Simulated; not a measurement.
System: Sr₂IrO₄.

Input file:

```
crystal:
  lattice:
    - [-2.7171729429, 2.7171729429, 12.8980301281]
    - [2.7171729429, -2.7171729429, 12.8980301281]
    - [2.7171729429, 2.7171729429, -12.8980301281]
  atoms:
    - { symbol: Sr, position: [0.1751116565, 0.1751116565, 0.0] }
    - { symbol: Sr, position: [0.9251116565, 0.4251116565, 0.5] }
    - { symbol: Sr, position: [0.0748883435, 0.5748883435, 0.5] }
    - { symbol: Sr, position: [0.3248883435, 0.3248883435, 0.0] }
    - { symbol: Sr, position: [0.5748883435, 0.0748883435, 0.5] }
    - { symbol: Sr, position: [0.8248883435, 0.8248883435, 0.0] }
    - { symbol: Sr, position: [0.6751116565, 0.6751116565, 0.0] }
    - { symbol: Sr, position: [0.4251116565, 0.9251116565, 0.5] }
    - { symbol: Ir, position: [0.5, 0.5, 0.0] }
    - { symbol: Ir, position: [0.25, 0.75, 0.5] }
    - { symbol: Ir, position: [0.75, 0.25, 0.5] }
    - { symbol: Ir, position: [0.0, 0.0, 0.0] }
    - { symbol: O, position: [0.0797379504, 0.0797379504, 0.0] }
    - { symbol: O, position: [0.8297379504, 0.3297379504, 0.5] }
    - { symbol: O, position: [0.1702620496, 0.6702620496, 0.5] }
    - { symbol: O, position: [0.4202620496, 0.4202620496, 0.0] }
    - { symbol: O, position: [0.6702620496, 0.1702620496, 0.5] }
    - { symbol: O, position: [0.9202620496, 0.9202620496, 0.0] }
    - { symbol: O, position: [0.5797379504, 0.5797379504, 0.0] }
    - { symbol: O, position: [0.3297379504, 0.8297379504, 0.5] }
    - { symbol: O, position: [0.4405491461, 0.4405491461, 0.3810982922] }
    - { symbol: O, position: [0.1905491461, 0.3094508539, 0.5] }
    - { symbol: O, position: [0.0594508539, 0.0594508539, 0.6189017078] }
    - { symbol: O, position: [0.8094508539, 0.6905491461, 0.5] }
    - { symbol: O, position: [0.3094508539, 0.8094508539, 0.1189017078] }
    - { symbol: O, position: [0.5594508539, 0.9405491461, 0.0] }
    - { symbol: O, position: [0.6905491461, 0.1905491461, 0.8810982922] }
    - { symbol: O, position: [0.9405491461, 0.5594508539, 0.0] }
basis:
  ecutwfc: 420
kpoints:
  mp_grid: { grid: [10, 10, 10] }
  band_path:
    path:
      - [[0.0, 0.0, 0.0], [0.0, 0.0, 0.5], [0.25, 0.25, 0.25], [0.0, 0.5, 0.0], [0.0, 0.0, 0.0], [0.5, 0.5, -0.5], [0.26109501, 0.73890499, -0.26109501]]
      - [[-0.26109501, 0.26109501, 0.26109501], [0.0, 0.0, 0.0]]
      - [[0.0, 0.0, 0.5], [-0.02219003, 0.02219003, 0.5]]
      - [[0.5, 0.5, -0.02219003], [0.5, 0.5, -0.5]]
    npoints: 10
hamiltonian:
  xc: pbesol
scf:
  occupations: { method: gaussian, width: 0.1 }
output:
  forces: true
  stress: true
  eigenvalues: true
  populations: true
  dos: { projected: true, de: 0.02 }
  bader: false
  write_density: true
  write_potential: true
  elf: true
  volumetric_format: npy
magnetization:
  noncollinear: true
  spin_orbit: true
```

Launched as:

```sh
dft run input.yaml --threads 8 --pin off --max-ram 22528MiB --backend cpu --events-out ev --progress --plain --runs-dir out
```

Below, planes, directions and counts refer to the conventional cell (a = 5.43 Å, b = 5.43 Å, c = 25.80 Å, α = 90.00°, β = 90.00°, γ = 90.00°).

Space group I4₁/acd.

All numbers below come from an electronic-structure code, DFT PBEsol, spin-orbit coupling, plane waves, PAW.

Predict the valence pseudo-density and electron localisation function between the atoms.

Answer. Sr–O (2.42 Å): ρ at the midpoint is about 0.32 e/Å³; the ELF peaks at about 0.85 in the valence shell of O, 0.6 Å from its nucleus, and drops to about 0.10 between the two atoms; no localised pair shows between them.
Ir–O (2.06 Å): ρ at the midpoint is about 0.8 e/Å³; the ELF peaks at about 0.80 in the valence shell of O, 0.6 Å from its nucleus, and is about 0.20 at the midpoint (no shared electron pair shows on this line).

Does the calculation give a band gap?

Answer. It has no gap at the Fermi level in this calculation; for some compounds with open d or f shells that is a failure of the functional, or of the magnetic order tried, and not a property.

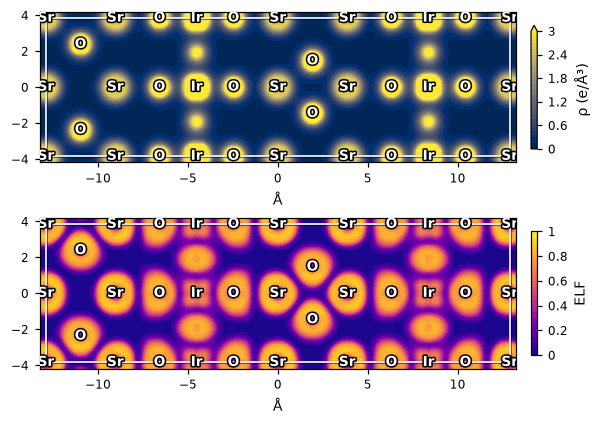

Computed valence pseudo-density and electron localisation function on the (110) plane of the conventional cell, in this order. Atoms just off the plane (O, 0.5 Å away) can leave unmarked features too.

Core electrons are frozen (PAW), and the valence fields are smoothed inside the atomic spheres.

Cost: the PBEsol single point with spin-orbit coupling behind this (28 atoms in its input) needed 43 min on 8 threads of Intel Xeon at 2.5 GHz (Skylake/Cascade Lake), with a peak memory of 20 GiB. The host was shared, so the time is rough. The program was a development build.
